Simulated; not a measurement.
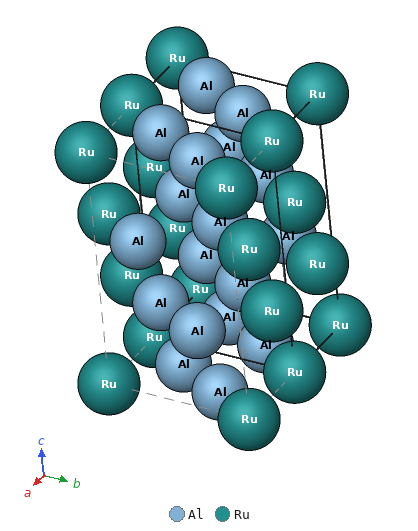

The figure gives a spheres-only picture of the atoms, viewed slightly off an axis. Solid lines give the simulation cell, repeated here 2×1×1 times.

The input file of the run:
```yaml
crystal:
  lattice:
    - [3.121357764, 3.121357764, 0.0]
    - [1.560678882, 1.560678882, -4.2115520738]
    - [-3.121357764, 6.2427155281, 0.0]
  atoms:
    - { symbol: Al, position: [0.6590760825, 0.681847835, 0.0] }
    - { symbol: Al, position: [0.9924094158, 0.681847835, 0.3333333333] }
    - { symbol: Al, position: [0.3257427492, 0.681847835, 0.6666666667] }
    - { symbol: Al, position: [0.3409239175, 0.318152165, 0.0] }
    - { symbol: Al, position: [0.6742572508, 0.318152165, 0.3333333333] }
    - { symbol: Al, position: [0.0075905842, 0.318152165, 0.6666666667] }
    - { symbol: Ru, position: [0.0, 0.0, 0.0] }
    - { symbol: Ru, position: [0.3333333333, 0.0, 0.3333333333] }
    - { symbol: Ru, position: [0.6666666667, 0.0, 0.6666666667] }
basis:
  ecutwfc: 420
kpoints:
  mp_grid: { grid: [12, 12, 12] }
hamiltonian:
  xc: pbesol
scf:
  occupations: { method: gaussian, width: 0.15 }
output:
  forces: true
  stress: true
  eigenvalues: true
```
Run as:
```sh
dft run input.yaml --threads 2 --pin off --max-ram 5120MiB --backend cpu --events-out ev --progress --plain --runs-dir out
```

All computed values are from DFT PBEsol, scalar-relativistic, plane waves, PAW. Settings: plane waves to 420 eV, Brillouin-zone sampling on a 12×12×12 mesh, Gaussian smearing of 0.15 eV, no spin polarisation.

**How large a gap does the method give, if there is one?**

No gap: in this calculation bands cross the Fermi level.

**Under what pressure is the structure?**

The computed pressure is 0.0 GPa, close to zero.

The structure comes from a structure listed in the Materials Project. Earlier steps of the study may have refined or changed the cell and positions. The program was used for an electronic-structure calculation on it.

A run of the PBEsol single point behind this (9 atoms in its input) took 28 s (wall time) on 2 threads of Intel Xeon Platinum 8488C (Sapphire Rapids), with a peak memory of 1.2 GiB. The host was shared, so the time is rough. The program was a development build.
